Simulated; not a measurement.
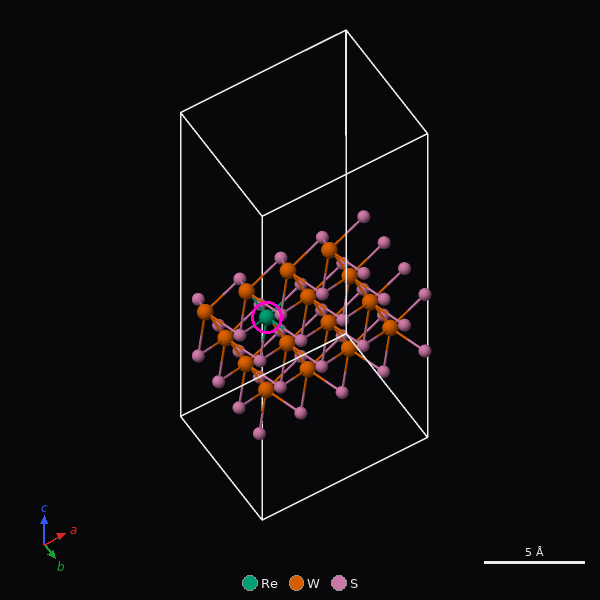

View from a general direction, drawn as a ball-and-stick model. The parallelepiped is the supercell. The host is WS2, in a cell of 48 sites, and the cell carries a charge of +1. A ring marks the defect's site.

**What kind of defect was put in?**

Rhenium on a tungsten site (a substitutional impurity). It is bonded to six S in a trigonal prismatic arrangement at about 2.4 Å. Not all metal-metal contacts are counted.

Calculation details: unnamed code, DFT PBE+D3(BJ), scalar-relativistic, plane waves, PAW; a cutoff energy of 420 eV, a 2×2×2 mesh of k-points, Gaussian smearing of 0.01 eV, collinear spins.

**Does a spin moment come with the defect?**

No net moment.

The atoms were relaxed in the host's cell with the program, DFT PBE+D3(BJ), scalar-relativistic, plane waves, PAW.

Run time: the PBE+D3(BJ) relaxation behind this (48 atoms in its input) took 2.4 min of wall time on 4 threads of Intel Xeon 6975P-C (Granite Rapids), with a peak memory of 8.2 GiB. The machine was shared with other jobs. The program was a development build.
